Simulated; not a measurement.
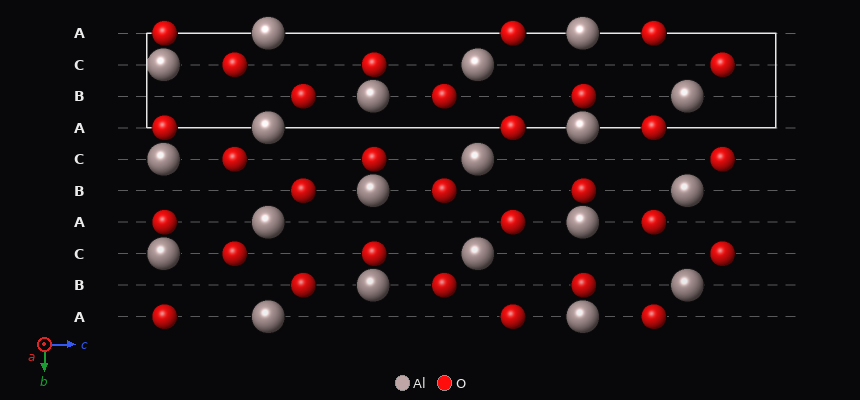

The picture looks along a close-packed row of the hexagonal mesh; c points to the right. The dashed lines mark the three columns A (0, 0), B (1/3, 2/3) and C (2/3, 1/3). The sequence starts with the first layer at or above the cell's origin.

The compound is Al2O3 (space group R3m, No. 160), taken as the geometry relaxed in a fixed cell with DFT PBE, scalar-relativistic, plane waves, PAW.

Read off the stacking sequence over one period.

O(A)+Al(C) – O(C) – Al(A) – O(B) – Al(B)+O(C) – O(B) – Al(C) – O(A) – Al(A)+O(B) – O(A) – Al(B) – O(C) (twelve layers in 17.30 Å).

The PBE relaxation behind this (5 atoms in its input) took 20 s of wall time on one thread (processor not recorded). The program was a development build.
